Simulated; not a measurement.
## Cu: a changed input and its effect

System: Cu (P6₃/mmc, 2 atoms in the cell).
Method of run A: DFT, r2SCAN, plane waves, PAW, Ueff = 5 eV on Cu d, no spin polarisation.

The structure derives from a Materials Project entry. Text and figures count atoms from 1; the logs count them from 0 in places.

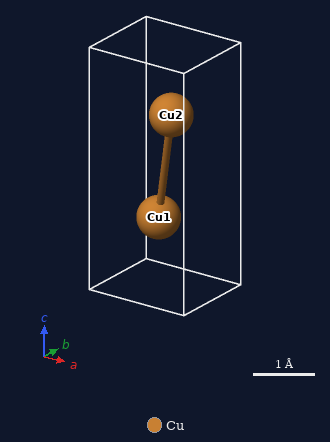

**Figure 1.** The input geometry (ball-and-stick view of the cell of the calculation, seen slightly off an axis; atoms are numbered from 1 in the order of the input). An atom can appear more than once, as a periodic image. Near neighbours in the periodic cell (some may lie outside the picture): Cu has 12 Cu at 2.52 to 2.53 Å.

### The input, run A
```yaml
crystal:
  lattice:
    - [2.5340966698, 0.0, 0.0]
    - [-1.2670483349, 2.1945920917, 0.0]
    - [0.0, 0.0, 4.112571]
  atoms:
    - { symbol: Cu, position: [0.33333333, 0.66666667, 0.25] }
    - { symbol: Cu, position: [0.66666667, 0.33333333, 0.75] }
basis:
  ecutwfc: 500
kpoints:
  mp_grid: { grid: [18, 18, 10] }
hamiltonian:
  xc: r2scan
  hubbard: { sites: [{ species: Cu, l: d, u_eff: 5.0 }], double_counting: fll }
scf:
  occupations: { method: gaussian, width: 0.1 }
  mixing: { preconditioner: kerker_dos }
output:
  forces: true
  eigenvalues: true
  stress: true
relax:
  adjacent_minimum: "off"
  f_tol: 0.005
  max_steps: 80
  cell: { stress_tol: 0.05 }
```

Command:
```bash
dft run input.yaml --threads 2 --pin off --max-ram 5120MiB --backend cpu --events-out ev --progress --plain --runs-dir out
```

Hardware: 2 threads of Intel Xeon @ 2.50GHz (Skylake/Cascade Lake), 189 GiB of memory available, shared host.

### Output, shortened to warnings, some set-up lines, iterations and results (run A)
```
Basis set: ecut = 500 eV, 579 PW (Γ), exchange–correlation on 80×80×120 points (64 copies of the dense FFT grid, shifted against one another)
Symmetry: 24 space group operations
k-points: 222 of 3240
Initial density: superposition of atomic densities (chi_scale 0.1, normalization cell)
[...]
SCF iter   1: F=—  HF=-13262.168251 eV  |F-HF|=—  |Δ(HF+E_count)|=         —  Δρ=1.32e-1  dr2=2.55e0  dr2_τ=4.74e-3  ethr=3.10e-3  ⟨swp⟩=4.6  Hψ=18570  notcnv=0
SCF iter   2: F=—  HF=-13261.796511 eV  |F-HF|=—  |Δ(HF+E_count)|=   3.72e-1  Δρ=4.04e-2  dr2=1.00e-1  dr2_τ=2.86e-2  ethr=3.10e-3  ⟨swp⟩=3.1  Hψ=11228  notcnv=0  defer=47
SCF iter   3: F=—  HF=-13261.698380 eV  |F-HF|=—  |Δ(HF+E_count)|=   9.81e-2  Δρ=2.96e-2  dr2=1.63e-1  dr2_τ=8.68e-4  ethr=2.64e-4  ⟨swp⟩=2.4  Hψ=11260  notcnv=0  defer=47
SCF iter   4: F=—  HF=-13261.678012 eV  |F-HF|=—  |Δ(HF+E_count)|=   2.04e-2  Δρ=8.82e-3  dr2=1.60e-2  dr2_τ=4.70e-4  ethr=2.64e-4  ⟨swp⟩=2.6  Hψ=9193  notcnv=0  defer=47
SCF iter   5: F=—  HF=-13261.685732 eV  |F-HF|=—  |Δ(HF+E_count)|=   7.72e-3  Δρ=3.38e-3  dr2=2.29e-3  dr2_τ=2.04e-5  ethr=4.22e-5  ⟨swp⟩=2.0  Hψ=8287  notcnv=0  defer=47
[... 46 lines ...]
SCF iter   3: F=—  HF=-13261.689610 eV  |F-HF|=—  |Δ(HF+E_count)|=   1.39e-9  Δρ=2.56e-6  dr2=9.58e-10  dr2_τ=1.38e-11  ethr=6.20e-12  ⟨swp⟩=2.0  Hψ=7558  notcnv=0
SCF iter   4: F=—  HF=-13261.689610 eV  |F-HF|=—  |Δ(HF+E_count)|=  4.69e-10  Δρ=7.81e-7  dr2=7.14e-11  dr2_τ=1.51e-12  ethr=2.52e-12  ⟨swp⟩=2.0  Hψ=7561  notcnv=0
SCF iter   5: F=-13261.689610 eV  HF=-13261.689610 eV  |F-HF|=1.82e-12  |Δ(HF+E_count)|=  2.36e-11  Δρ=9.70e-8  dr2=1.30e-12  dr2_τ=6.89e-14  ethr=1.00e-12  ⟨swp⟩=5.0  …
SCF 7 converged in 5 iterations: F = -13261.689610 eV  dr2 = 1.30e-12
relax step   7: F+E_penalty+E_count = -13261.68961029 eV  Δ(F+E_penalty+E_count) = -7.811e-7 eV  max|allowed force component| = 9.830e-18 eV/Å  Δτ_max = 0.0000 Å  P = -0.001 …
basis re-selected at this cell: Δ(F+E_penalty+E_count) = -7.811e-7 eV, ΔP = -0.000 GPa vs the last step (what re-selecting the basis moved, of the pressure what is left beyond the Pulay correction that the steps carried, after the strain that the cell walked since its last selection, with what the …
SCF converged after 5 iterations
Free energy (F): -13261.689610 eV
Harris-Foulkes:  -13261.689610 eV  (|F-HF|=1.82e-12)
Internal energy: -13261.685584 eV  (E = F + TS)
E sigma→0 (E₀):  -13261.687597 eV
Entropy (-TS):   -0.004026 eV (-2.013 meV/atom)
Fermi energy:    16.468316 eV
--- Per-component energies (eV) ---
  E_band       = -792.824579
  E_kinetic    = 602.386021
  E_local      = -8101.226095  (includes V_loc(G=0)·N_el)
  E_nonlocal   = 803.793511
  E_hartree    = 3592.091381
  E_xc         = -166.656834
  E_vxc        = -247.752135  (∫ρ·V_xc dr)
  E_hubbard    = 0.602960  (on-site DFT+U / exact-exchange correction)
  E_vhub       = -48.183568  (the Hubbard potential's part of the band-sum identity)
  E_paw        = -3367.846877  (= ΣΔE_a)
  E_vpaw       = -1003.761191  (= ΣTr[D̂ρ^β])
  E_aug_tail   = 0.000286  (compensation charges beyond the density's cutoff)
  E_vtau       = 17.735827  (kinetic-family band-sum trace: ∫τ·v_τ [+ j·A + Jᵃ·Aᵃ] dr)
  E_ewald      = -6624.227719
  E_core_change = -0.602216  (= ΣΔE_core)
  E_smearing   = -0.004026  (= −TS)
  E_closure    = -0.000000  (closes the sum)
  Σ components = -13261.689610   (vs F -13261.689610, Δ=0.00e0)
--- Forces (eV/Å), atoms counted from 1 ---
  atom   1  Cu     0.00000000    -0.00000000     0.00000000
  atom   2  Cu    -0.00000000     0.00000000     0.00000000
  max |Σ_I F_I| component: 4.63e-18 eV/Å
--- Stress (GPa, compression-positive) ---
       -0.002502      -0.000000      -0.000000
        0.000000      -0.002502      -0.000000
       -0.000000      -0.000000       0.001636
  P = ⅓ Tr σ = -0.0011 GPa (-0.011 kbar)
Occupation matrices written to [file]
--- Relaxed structure (5 steps of the walk, 5 accepted, 2 SCFs on fresh bases) ---
  F+E_penalty+E_count = -13261.68961029 eV   max|allowed force component| = 9.830e-18 eV/Å   (the final SCF, on the basis selected at the relaxed cell)
  cell:  # Å, volume = 23.2845 Å³
    - [2.5451275110007723, 1.7193601820728937e-34, -2.8656003034548227e-34]
[...]
```

For run B the input was changed thus:
```diff
-  hubbard: { sites: [{ species: Cu, l: d, u_eff: 5.0 }], double_counting: fll }
-  mixing: { preconditioner: kerker_dos }
```

How does run B compare with run A?

The total energies belong to different models, so their difference says nothing on which is more stable or more accurate. The volume per atom goes from 11.64 to 11.45 Å³. The SCF takes 22 iterations over all geometry steps against 42. On the same kind of shared host run B took about 0.24 times as long. The two runs start from different initial densities, which also moves the count.

### Output, shortened to warnings, some set-up lines, iterations and results (run B)
```
Basis set: ecut = 500 eV, 579 PW (Γ), exchange–correlation on 80×80×120 points (64 copies of the dense FFT grid, shifted against one another)
Symmetry: 24 space group operations
k-points: 222 of 3240
Initial density: superposition of atomic densities (neutral atoms: chi_scale 0, normalization atom), corrected by the library's trained network
[...]
SCF iter   1: F=—  HF=-13262.489443 eV  |F-HF|=—  |Δ(HF+E_count)|=         —  Δρ=4.01e-2  dr2=2.00e-1  dr2_τ=1.43e-3  ethr=1.77e-3  ⟨swp⟩=4.9  Hψ=18883  notcnv=0
SCF iter   2: F=—  HF=-13262.467914 eV  |F-HF|=—  |Δ(HF+E_count)|=   2.15e-2  Δρ=1.08e-2  dr2=9.27e-3  dr2_τ=2.37e-3  ethr=5.28e-4  ⟨swp⟩=2.0  Hψ=9993  notcnv=0  defer=45
SCF iter   3: F=—  HF=-13262.455379 eV  |F-HF|=—  |Δ(HF+E_count)|=   1.25e-2  Δρ=6.49e-3  dr2=6.38e-3  dr2_τ=4.94e-5  ethr=2.44e-5  ⟨swp⟩=2.0  Hψ=10118  notcnv=0  defer=45
SCF iter   4: F=—  HF=-13262.453594 eV  |F-HF|=—  |Δ(HF+E_count)|=   1.78e-3  Δρ=8.58e-4  dr2=4.94e-5  dr2_τ=4.21e-6  ethr=1.68e-5  ⟨swp⟩=2.0  Hψ=6850  notcnv=0  defer=45
SCF iter   5: F=—  HF=-13262.453700 eV  |F-HF|=—  |Δ(HF+E_count)|=   1.06e-4  Δρ=1.55e-4  dr2=1.14e-6  dr2_τ=9.59e-8  ethr=1.30e-7  ⟨swp⟩=2.0  Hψ=9472  notcnv=0  defer=45
[... 20 lines ...]
SCF iter   4: F=—  HF=-13262.454029 eV  |F-HF|=—  |Δ(HF+E_count)|=   9.48e-7  Δρ=2.71e-6  dr2=1.98e-10  dr2_τ=2.71e-10  ethr=1.06e-10  ⟨swp⟩=2.0  Hψ=7561  notcnv=0
SCF iter   5: F=—  HF=-13262.454029 eV  |F-HF|=—  |Δ(HF+E_count)|=   7.42e-9  Δρ=4.72e-7  dr2=2.69e-11  dr2_τ=1.19e-12  ethr=1.00e-12  ⟨swp⟩=2.0  Hψ=7525  notcnv=0
SCF iter   6: F=-13262.454029 eV  HF=-13262.454029 eV  |F-HF|=1.09e-11  |Δ(HF+E_count)|=  5.46e-12  Δρ=1.45e-7  dr2=1.48e-12  dr2_τ=5.33e-13  ethr=1.00e-12  ⟨swp⟩=5.0  …
SCF 4 converged in 6 iterations: F = -13262.454029 eV  dr2 = 1.48e-12
relax step   4: F+E_penalty+E_count = -13262.45402930 eV  Δ(F+E_penalty+E_count) = -1.831e-5 eV  max|allowed force component| = 1.850e-17 eV/Å  Δτ_max = 0.0000 Å  P = +0.042 …
basis re-selected at this cell: Δ(F+E_penalty+E_count) = -1.831e-5 eV, ΔP = +0.001 GPa vs the last step (what re-selecting the basis moved, of the pressure what is left beyond the Pulay correction that the steps carried, after the strain that the cell walked since its last selection, with what the …
SCF converged after 6 iterations
Free energy (F): -13262.454029 eV
Harris-Foulkes:  -13262.454029 eV  (|F-HF|=1.09e-11)
Internal energy: -13262.449627 eV  (E = F + TS)
E sigma→0 (E₀):  -13262.451828 eV
Entropy (-TS):   -0.004402 eV (-2.201 meV/atom)
Fermi energy:    17.171925 eV
--- Per-component energies (eV) ---
  E_band       = -750.057293
  E_kinetic    = 600.053558
  E_local      = -8008.577514  (includes V_loc(G=0)·N_el)
  E_nonlocal   = 790.865667
  E_hartree    = 3540.867038
  E_xc         = -167.842631
  E_vxc        = -249.712011  (∫ρ·V_xc dr)
  E_paw        = -3356.334556  (= ΣΔE_a)
  E_vpaw       = -982.400218  (= ΣTr[D̂ρ^β])
  E_aug_tail   = 0.000301  (compensation charges beyond the density's cutoff)
  E_vtau       = 17.978726  (kinetic-family band-sum trace: ∫τ·v_τ [+ j·A + Jᵃ·Aᵃ] dr)
  E_ewald      = -6660.879275
  E_core_change = -0.602216  (= ΣΔE_core)
  E_smearing   = -0.004402  (= −TS)
  E_closure    = 0.000000  (closes the sum)
  Σ components = -13262.454029   (vs F -13262.454029, Δ=0.00e0)
--- Forces (eV/Å), atoms counted from 1 ---
  atom   1  Cu     0.00000000    -0.00000000    -0.00000000
  atom   2  Cu    -0.00000000     0.00000000     0.00000000
  max |Σ_I F_I| component: 2.31e-18 eV/Å
--- Stress (GPa, compression-positive) ---
        0.042893      -0.000000      -0.000000
       -0.000000       0.042893      -0.000000
       -0.000000      -0.000000       0.040604
  P = ⅓ Tr σ = 0.0421 GPa (0.421 kbar)
--- Relaxed structure (3 steps of the walk, 3 accepted, 1 SCFs on fresh bases) ---
  F+E_penalty+E_count = -13262.45402930 eV   max|allowed force component| = 1.850e-17 eV/Å   (the final SCF, on the basis selected at the relaxed cell)
  cell:  # Å, volume = 22.9023 Å³
    - [2.5305027253689323, 0.0, 3.7252803944912696e-34]
[...]
```

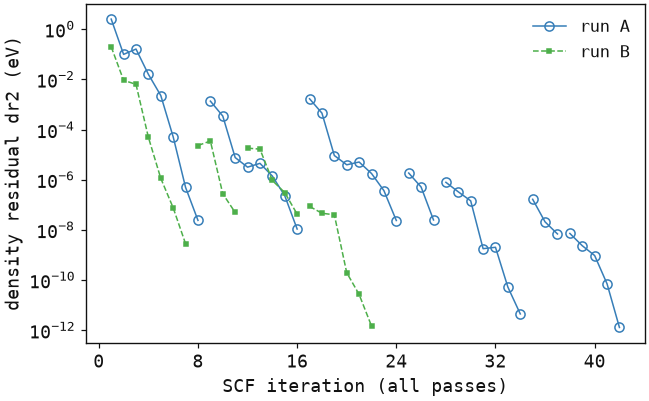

**Figure 2.** Convergence of the two runs: density residual dr2 against the SCF iteration. A break in a curve parts two SCF passes. Run A takes 42 iterations in all, and run B takes 22.

### The two runs side by side

```tsv
quantity	run A	run B
outcome	converged	converged
free energy per atom (eV)	−6630.8448	−6631.2270
energy per atom, smearing taken to zero (eV)	−6630.8438	−6631.2259
gap on the mesh (eV)	0.00	0.00
pressure (GPa)	0.00	0.04
volume per atom (Å³)	11.64	11.45
largest force (eV/Å)	0.000	0.000
SCF iterations	42	22
irreducible k-points	222	222
wall time (shared host)	3.6 min	51 s
```
